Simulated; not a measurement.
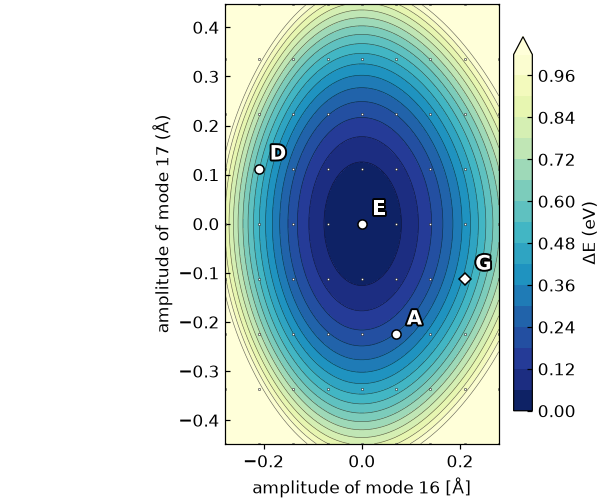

LiNbO3 (R-3, No. 148; 10 atoms in the cell). The energy is mapped over two normal modes frozen in (zone-centre modes of the 10-atom cell of this scan). The first coordinate is: amplitude of mode 16 (286 cm⁻¹), largest displacement; the second: amplitude of mode 17 (290 cm⁻¹), largest displacement. Nothing is relaxed (the cell and all other modes fixed). The grid has 9 × 9 points; 45 points were computed and 36 follow by symmetry. Points are written as (first, second). Energies are in eV per cell, from the lowest grid point. Level of theory: DFT PBEsol, scalar-relativistic, plane waves, PAW. Settings: cutoff 520 eV, k-mesh 6×6×6, gaussian smearing 0.05 eV, no spin polarisation.

In the figure: filled contours, dots at the grid points, one colour for all values above the top of the scale, lettered points. Between grid points the surface is interpolated.

Is G the lowest point of the computed grid?

Answer. No. G lies 0.44 eV above the lowest grid point, which is at (0.000 Å, 0.000 Å).

What kind of point is each of A, D, E, G: minimum, saddle, maximum or slope?

Answer. A: on a slope; D: on a slope; E: minimum; G: on a slope. (In these two coordinates alone; a stationary point may lie a little off the grid point.)

Rank the lettered points by energy, lowest first.

Answer. E (0.00 eV), A (0.24 eV), G (0.44 eV), D (0.54 eV).

PAW datasets: the set soft_1.

Cost: the run behind this (10 atoms in its input) took 20 min on 4 threads of Arm Neoverse N1. Launch command: `dft run input.yaml --threads 4 --pin off --max-ram 8192MiB --backend cpu --events-out ev --progress --plain --runs-dir out`. The host was shared with other jobs. The program was a development build.
